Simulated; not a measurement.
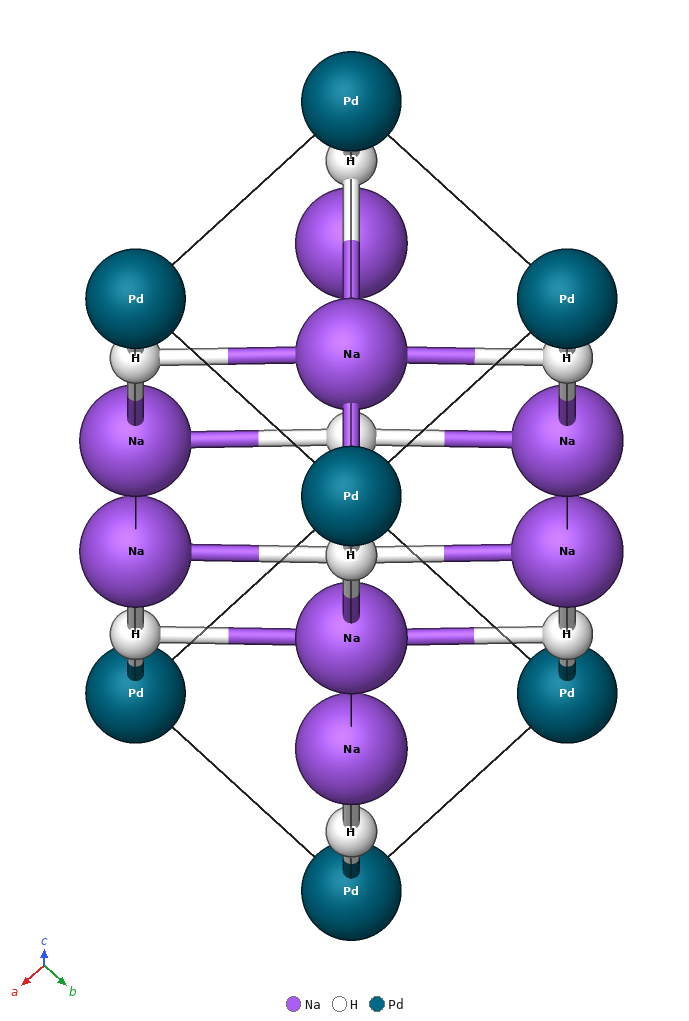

Structure drawing (ball-and-stick), viewed along [111]. Thin lines show the conventional unit cell, with boundary atoms drawn in all their periodic places.

Cell dimensions are a = 3.53 Å, b = 3.53 Å, c = 11.25 Å, α = 90.00°, β = 90.00°, γ = 90.00°.

Contacts drawn as bonds: H–Na up to 2.66 Å, H–Pd up to 2.12 Å (cut-off distances).

The composition is Na₂H₂Pd.

**State the lattice type.**

Body-centred tetragonal.

**Describe the environment of the H atoms.**

Five Na and one Pd in a distorted octahedral arrangement (about 2.4 to 2.5 Å to Na, 1.7 Å to Pd).

**How is Na coordinated?**

Five H in a square pyramidal arrangement at about 2.4 to 2.5 Å.

**What extended units do the bonds make?**

The bonds build a three-dimensional framework.

Provenance: a structure listed in the Materials Project. Earlier steps of the study may have refined or changed the cell and positions. An electronic-structure calculation with the program was run on it.

The PBE single point behind this (5 atoms in its input) took 7.4 s (wall time) on one thread (processor not recorded). The command was `dft run input.yaml --threads 1 --pin off --max-ram 1331MiB --backend cpu --events-out ev --progress --plain --runs-dir out`. The program was a development build.
